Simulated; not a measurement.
**Run report: SnS2, geometry relaxation (part 1 of 2)**

SnS2 (slab, 6 atoms in the cell), computed with DFT PBE+D3(BJ), scalar-relativistic, plane waves, PAW, no spin polarisation.

The structure derives from a Materials Project entry. The input holds or restrains some coordinates. It belongs to a series of runs on one base structure; here: bilayer, upper layer shifted by (0.333, 0.667). Figures and captions count atoms from 1; the log counts them from 0 in places.

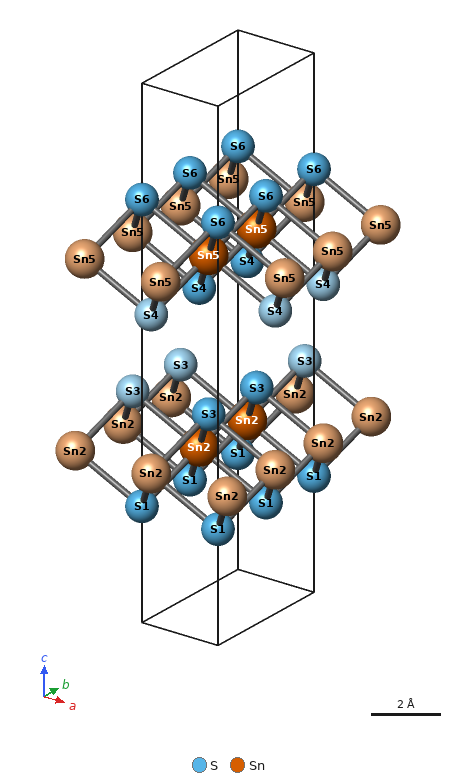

Fig. 1: The input geometry (ball-and-stick view of the 1 × 2 repeat of the cell, with the vacuum cut short, seen slightly off an axis; neighbours outside the cell are drawn fainter; atoms are numbered from 1 in the order of the input). An atom can appear more than once, as a periodic image.

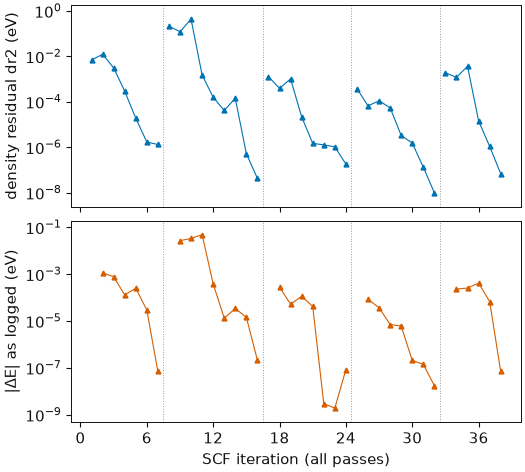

Fig. 2: Convergence of the self-consistent field: density residual dr2 and size of the energy change against the SCF iteration. The dotted lines part the SCF passes of the relaxation: geometry steps, rejected trials and re-solves on a re-selected basis. The 5 passes take 6 to 9 iterations each, 38 in all.

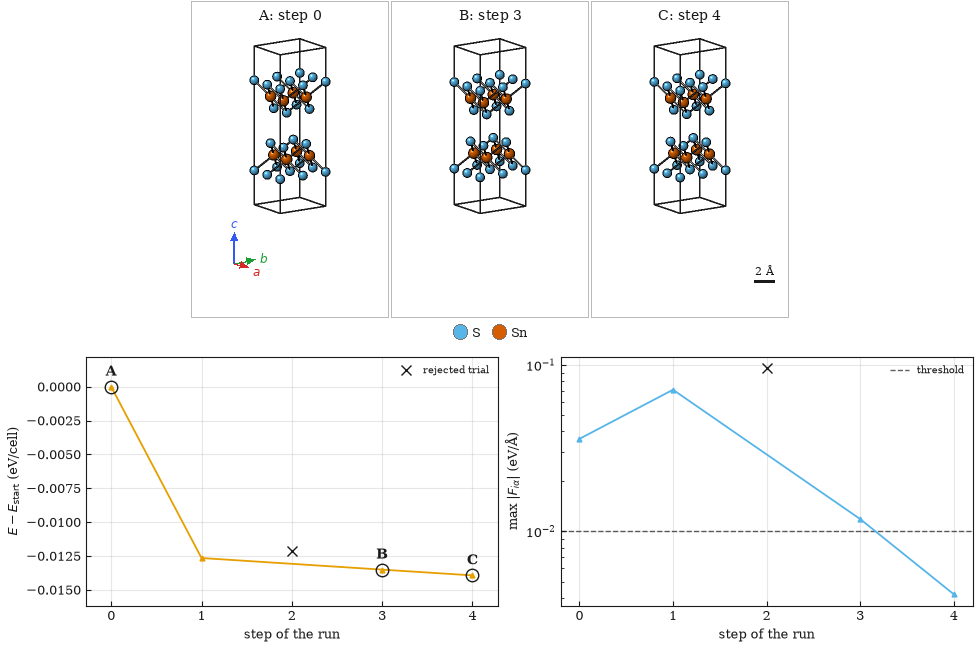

Fig. 3: Frames of the restrained relaxation (ball-and-stick view of the 2 × 2 repeat of the cell, with the vacuum cut short, seen slightly off an axis) above the curves, on which the letters mark them (the first geometry is step 0 here and step 1 in the log).

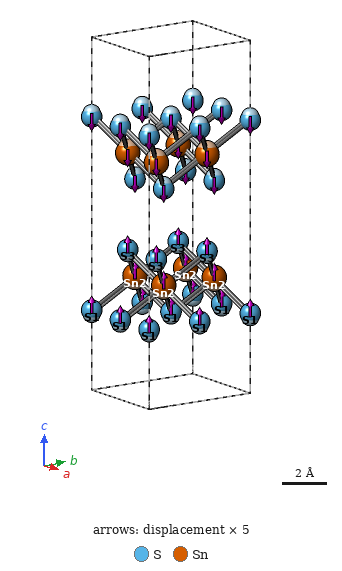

Fig. 4: Start (faint) and end (solid) with the displacements as pink arrows, magnified 5 times (ball-and-stick view of the 2 × 2 repeat of the cell, with the vacuum cut short, seen slightly off an axis). The largest moves, 0.17 Å, are those of S1, Sn2, Sn5 and S6. Largest moves by element: S 0.17 Å, Sn 0.17 Å. The cell stays as it was. Over 4 geometry steps the energy falls by 13.9 meV per cell of the calculation. The largest force component goes from 0.036 to 0.0042 eV/Å. The line search rejected the trial step at point 2 (counted from 0) and went back. (Atoms are counted from 1 in the order of the input.)

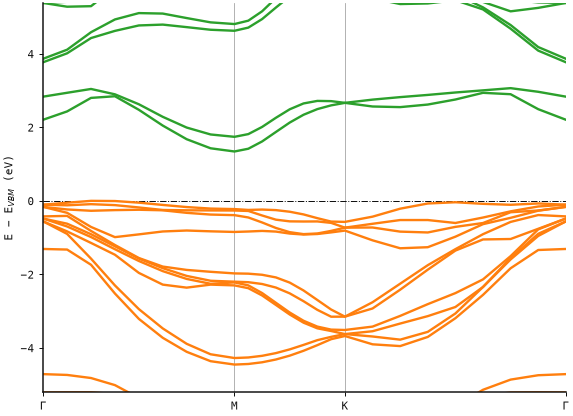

Fig. 5: Band structure along Γ–M–K–Γ, with energies from the valence-band top. There is a gap of 1.34 eV on this path, indirect, from between Γ and M to M.

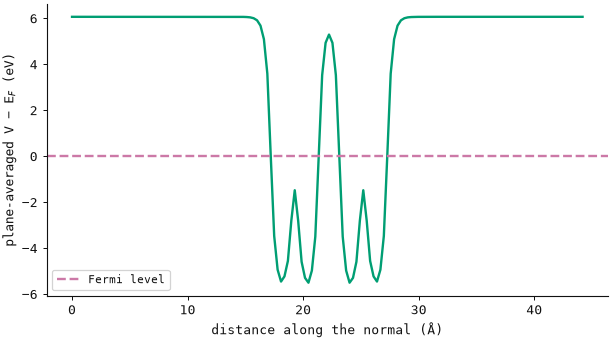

Fig. 6: Plane average of the electrostatic potential energy of an electron across the cell, from the Fermi level. The vacuum level lies 6.07 eV above the Fermi level.

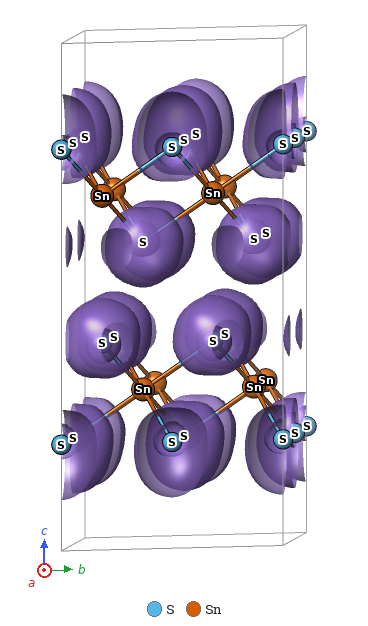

Fig. 7: Isosurface of the electron localisation function at 0.7 (purple), seen at an oblique angle. Only the valence region is drawn (cores and ρ < 0.01 e/Å³ removed). Sticks mark near contacts. Along the contacts the grid gives the following. Sn–S (2.58 Å): the ELF is about 0.55 at the midpoint. In a PAW calculation such maps are meaningful between the atoms, not at the nuclei.

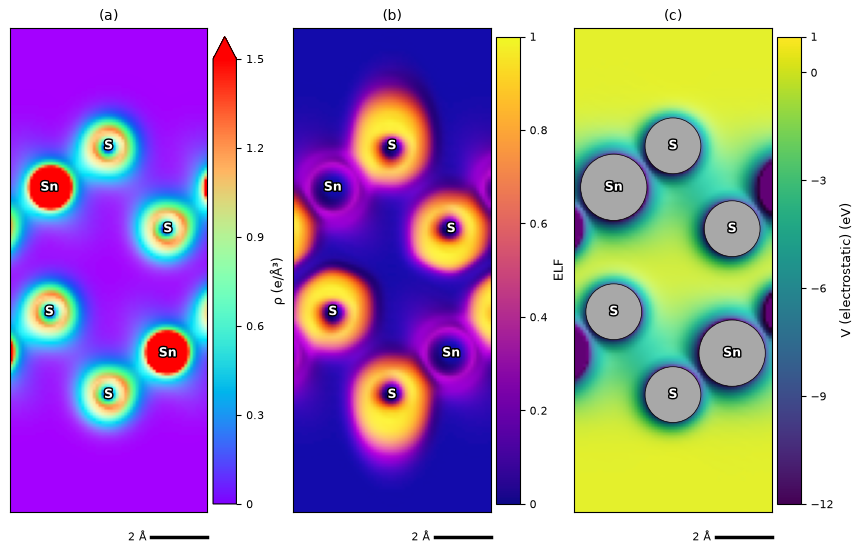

Fig. 8: (a) valence charge density (pseudo); (b) electron localisation function; (c) electrostatic potential energy of an electron on the (110) plane of the calculation cell, a cut from vacuum to vacuum. Grey discs, where drawn, cover atomic cores. Atoms in the plane: S and Sn. Sn–S (2.58 Å): the density is about 0.44 e/Å³ at the midpoint; the ELF is about 0.55 at the midpoint. The density dies away to nearly zero in the vacuum.

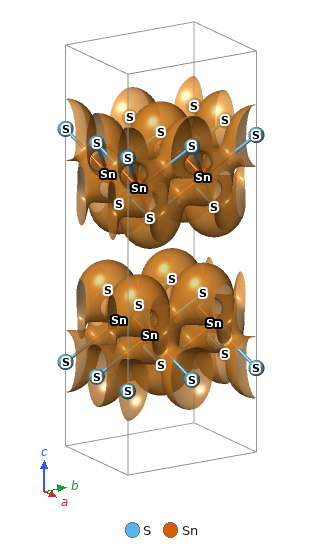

Fig. 9: Isosurface of the valence electron density at 0.3 e/Å³ (orange), seen slightly off an axis. Sticks mark near contacts. At this value the density is joined into sheets; it holds about 80 % of the electrons treated as valence (semicore included). On the grid the lowest density along these lines, outside the cores, is 0.43 e/Å³ (Sn–S, 2.58 Å).

These pictures come from the run below.

The input
```yaml
crystal:
  lattice:
    - [3.6645632998, 0.0, 0.0]
    - [-1.8322816499, 3.1736049114, 0.0]
    - [0.0, 0.0, 44.4735361715]
  atoms:
    - { symbol: S, position: [0.0, 0.0, 0.3961543327] }
    - { symbol: Sn, position: [0.3333333333, 0.6666666667, 0.4295270612] }
    - { symbol: S, position: [0.6666666667, 0.3333333333, 0.4628992848] }
    - { symbol: S, position: [0.3333333333, 0.6666666667, 0.5371007152] }
    - { symbol: Sn, position: [0.6666666667, 0.3333333333, 0.5704734437] }
    - { symbol: S, position: [0.0, 0.0, 0.6038456673] }
  periodic: [true, true, false]
basis:
  ecutwfc: 420
kpoints:
  mp_grid: { grid: [12, 12, 1] }
  band_path:
    path:
      - [0, 0, 0]
      - [0.5, 0, 0]
      - [0.3333333333333, 0.3333333333333, 0]
      - [0, 0, 0]
    npoints: 8
hamiltonian:
  xc: pbe
  dispersion: d3bj
scf:
  occupations: { method: gaussian, width: 0.02 }
output:
  forces: true
  stress: true
  eigenvalues: true
  write_density: true
  write_potential: true
  elf: true
  volumetric_format: npy
relax:
  adjacent_minimum: "off"
  f_tol: 0.01
  max_steps: 50
  constraints: [{ sites: [0, 3], fix: xy }]
```

Launched with:
```bash
dft run input.yaml --threads 2 --pin off --max-ram 5120MiB --backend cpu --events-out ev --progress --plain --runs-dir out
```

Output
```
Warning: the atoms were moved onto the symmetric positions of the space group found under crystal.symmetry.tolerance 1.0e-5 (fractional; no operation is sought that the atoms, as they stand in a round, miss by more than twice it, and no atom is moved by as much as it), and the run uses the moved positions. Before a round's move an operation carried an atom to 1.50e-5 Å from where it should land, the largest such distance. Atom 1 (counting from 0) moved farthest, by 1.12e-5 Å; the longest move in fractions of the cell, of whichever atom, is 0.02 of the tolerance, in 1 round. To run the atoms as typed, lower crystal.symmetry.tolerance until the operations that they miss are no longer found, or set crystal.symmetry.detect: false (a key that needs symmetry detection or time reversal refuses this as the deck is read). The positions used, in the order of the run's atom list: position: [0.0, 0.0, 0.3961543326999999]; position: [0.3333333333333333, 0.6666666666666666, 0.42952680874999993]; position: [0.6666666666666666, 0.3333333333333333, 0.46289928479999987]; position: [0.3333333333333333, 0.6666666666666666, 0.5371007151999999]; position: [0.6666666666666666, 0.3333333333333333, 0.57047319125]; position: [0.0, 0.0, 0.6038456672999999]; The lattice was moved too: crystal.lattice keeps the space group found at crystal.symmetry.tolerance 1.0e-5 only nearly: the operation that it misses by the most changes a squared length by the fraction 1.60e-12. The run uses the lattice that is a stretch of the typed one, with no rotation, onto the one that keeps every operation to a double's rounding (on a very oblique basis the stretch itself rounds by more); the deck's lattice vector that moved farthest moved by 1.69e-12 Å. To run the lattice as typed, set crystal.symmetry.detect: false, as for the atoms. crystal.lattice made exact, in Å and degrees: [[3.6645632997983086, 0.0, 0.0], [-1.8322816498991543, 3.173604911401465, 0.0], [0.0, 0.0, 44.4735361715]]. Pasted over the deck's crystal.lattice, beside positions in fractional coordinates, it runs the same cell (given as lengths and angles, that cell in the form's own orientation, a rigid turn of the misfit's size from the one run here, for which a checkpoint.post_process_only pass over this run's state can be refused: where this run relaxes nothing, give such a pass this deck's own crystal.lattice, as typed; behind a relaxation, as crystal.lattice, the state's own cell, identity.cell in its checkpoint.json), and a matrix so pasted ends this notice, except on a very skew basis of the lattice, where the rounding of the pasted numbers themselves can read as a misfit: the cell is then moved again, and that move is told again. The lattice as run is in this notice's lattice.as_run_ang field (Run.prep()["deck_notices"] in Python, the deck_notice line of an events file, deck_notices of dft run --dry-run=json, or deck_notices in record.json in the deck's checkpoint.write directory).
Warning: crystal.symmetry: narrowed to the stabiliser of the relax constraints — unitary ops 12 → 6; lowered at sites 0, 2, 3, 5 (the operations that carried what is held of a site onto what its image site leaves free; the constrained walk keeps no symmetry that its constraints do not admit)
Warning: output.stress: scf.convergence.dr2_threshold = 1e-7 eV (the SCF's general default) is looser than the 6e-10 eV advised for a printed stress (1e-10 eV for each atom of the cell: 6). What an SCF threshold leaves in a stress goes as its square root, and in the free energy as the threshold itself, and one threshold admits the most on a small cell: of the crystals measured, under no hybrid functional and no lock of the moments, on runs that ended without the residual-converged pass, on stresses that held no estimate of that error, the worst erred by over 100 MPa in a component at 1e-7 eV an atom and by under 5 at 1e-10. Every solve of this run answers to scf.convergence.dr2_threshold, and the tensor of one is reported: a single SCF on the reported geometry and on this run's grids (its basis.xc_grid and basis.ecutrho_ratio typed), with scf.convergence.dr2_threshold at 6e-10 eV or tighter, prints it and tightens no other solve. Else set scf.convergence.dr2_threshold to 6e-10 eV or tighter. The threshold is an SCF's pass mark: one that does not reach it within its budget of iterations ends unconverged, or closes short of it on a stop that the run arms, and scf.convergence.dr2_threshold's page says what that costs each kind of run
Engine: dft, aarch64-unknown-linux-gnu
Pseudopotentials: kind: paw
Pseudopotential: S, paw, valence charge 6, recommended cutoff 420 eV (normal), S.paw
Pseudopotential: Sn, paw, valence charge 14, recommended cutoff 420 eV (normal), Sn.paw
Functional definition: PBE
  parameter kappa = 0.804
  parameter beta = 0.06672455060314922
  exchange = pbe_x(kappa = kappa, mu = beta*pi^2/3)
  correlation = pbe_c(beta = beta)
Crystal: 6 atoms, lattice volume = 517.222 Å³
Basis set: ecut = 420 eV, 10037 PW (Γ), exchange–correlation on 50×50×600 points (8 copies of the dense FFT grid, shifted against one another)
Bands: 32, of which v1, the nominal top of the filled ones, is band 26 counted from 1 (25 counted from 0)
Symmetry: 6 space group operations
k-points: 19 of 144 (time reversal used)
Non-local potential: S, projectors of the file, l = 0: 2, l = 1: 2, l = 2: 2
Non-local potential: Sn, projectors of the file, l = 0: 2, l = 1: 2, l = 2: 2, l = 3: 2
PAW form: soft (Blöchl's): semilocal exchange-correlation on the pseudo side does not see the compensation charge
PAW one-centre angular grid: S, 110 points (default); XC on 64 Gauss nodes
PAW one-centre angular grid: Sn, 590 points (default); XC on 64 Gauss nodes
Initial density: superposition of atomic densities (neutral atoms: chi_scale 0, normalization atom), corrected by the library's trained network
Initial wavefunctions: pseudopotential atomic-orbital guess
Functional: x = pbe(κ = 0.804, μ = 0.2195149727645171), c = pbe(β = 0.06672455060314922)
SCF iter   1: F=—  HF=-15660.524340 eV  |F-HF|=—  |Δ(HF+E_count)|=         —  Δρ=7.57e-4  dr2=6.88e-3  ethr=1.77e-3  ⟨swp⟩=17.5  Hψ=5042  notcnv=0
preconditioner: auto → Resta (q_TF=auto, 1.860 Å⁻¹)  ε∞=1.6  [insulator: Δε(μ)=1.408 eV  Ē_g=15.481 eV  σ=0.020 eV  W_gap=1.00  n_scr=26 (ndim 8)  ℏωp=11.8 eV  f_vac=0.711  D(μ)=0.00/eV (n_scr^D=0)  ε∞_Penn≈1.6  vacuum switching on, ρ_ref=1.7e-2 e/Å³]
SCF iter   2: F=—  HF=-15660.525490 eV  |F-HF|=—  |Δ(HF+E_count)|=   1.15e-3  Δρ=5.84e-4  dr2=1.22e-2  ethr=1.32e-5  ⟨swp⟩=5.2  Hψ=1794  notcnv=0  defer=34
SCF iter   3: F=—  HF=-15660.524719 eV  |F-HF|=—  |Δ(HF+E_count)|=   7.71e-4  Δρ=3.41e-4  dr2=3.11e-3  ethr=1.32e-5  ⟨swp⟩=3.5  Hψ=879  notcnv=0  defer=34
SCF iter   4: F=—  HF=-15660.524848 eV  |F-HF|=—  |Δ(HF+E_count)|=   1.29e-4  Δρ=1.39e-4  dr2=2.91e-4  ethr=5.99e-6  ⟨swp⟩=2.6  Hψ=818  notcnv=0  defer=34
SCF iter   5: F=—  HF=-15660.525098 eV  |F-HF|=—  |Δ(HF+E_count)|=   2.50e-4  Δρ=4.54e-5  dr2=1.89e-5  ethr=5.60e-7  ⟨swp⟩=3.1  Hψ=1169  notcnv=0  defer=34
iter 6 did not close the SCF: its close was put off until two iterations running show no level that it waits for move by more than its bar (scf_convergence_deferred on its scf_iter line)
SCF iter   6: F=-15660.525126 eV  HF=-15660.525127 eV  |F-HF|=1.28e-6  |Δ(HF+E_count)|=   2.94e-5  Δρ=1.01e-5  dr2=1.68e-6  ethr=4.81e-9  ⟨swp⟩=25.3  Hψ=8447  notcnv=0
SCF iter   7: F=-15660.525126 eV  HF=-15660.525127 eV  |F-HF|=1.23e-6  |Δ(HF+E_count)|=   7.04e-8  Δρ=5.64e-6  dr2=1.31e-6  ethr=3.22e-9  ⟨swp⟩=16.2  Hψ=6567  notcnv=0
SCF 1 converged in 7 iterations: F = -15660.525126 eV  dr2 = 1.31e-6
  greatest PAW one-centre occupation: 0.993 electrons in one spin orbital (limit 2), on the Sn atom at site 4 (counted from 0), in its partial waves of l = 2
```

Run time: the PBE+D3(BJ) relaxation behind this (6 atoms in its input) took 2 min of wall time on 2 threads of Arm Neoverse V1, with a peak memory of 0.79 GiB. The host was shared with other jobs. The program was a development build.
